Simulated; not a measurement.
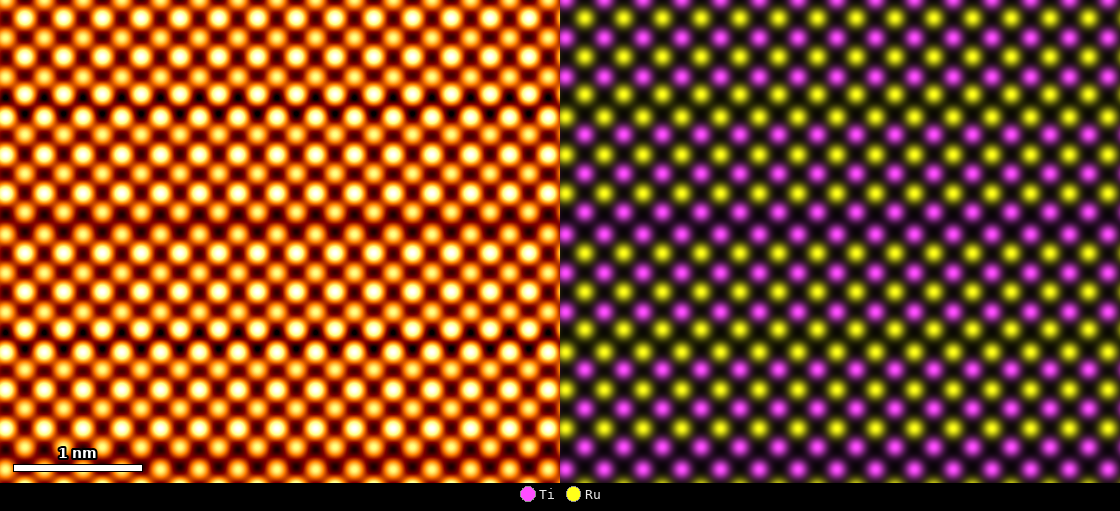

Cross-section of a stack of layers of composition TiRu, seen along a direction in its plane, the normal pointing up. Simulated as the projected potential of neutral atoms (B = 0.5 Å²) blurred by a 1.10 Å probe, the thin-sample limit of integrated differential phase contrast. The display is stretched by a gamma of 0.65; percentages refer to the linear signal. Atomic positions: coordinates from a relaxation with the program, DFT PBEsol, scalar-relativistic, plane waves, PAW. The right panel is a simulated map of the elements in the same area (atoms counted along the beam, one colour per element).

Q: What is the period along the normal, and which planes follow each other within it?

A: The stack repeats every 18.5 Å with 12 planes (atoms within 0.35 Å in height count as one), going down and then starting over: Ru, Ti, Ru, Ti, Ru, Ti, Ti, Ru, Ti, Ru, Ti, Ru. The spacings between them run from 1.4 to 1.8 Å.

Timing: the PBEsol cell relaxation behind this (12 atoms in its input) took 3.6 min of wall time on 2 threads of Intel Xeon Platinum 8375C (Ice Lake), with a peak memory of 1.1 GiB. The host was shared with other jobs. The program was a development build.
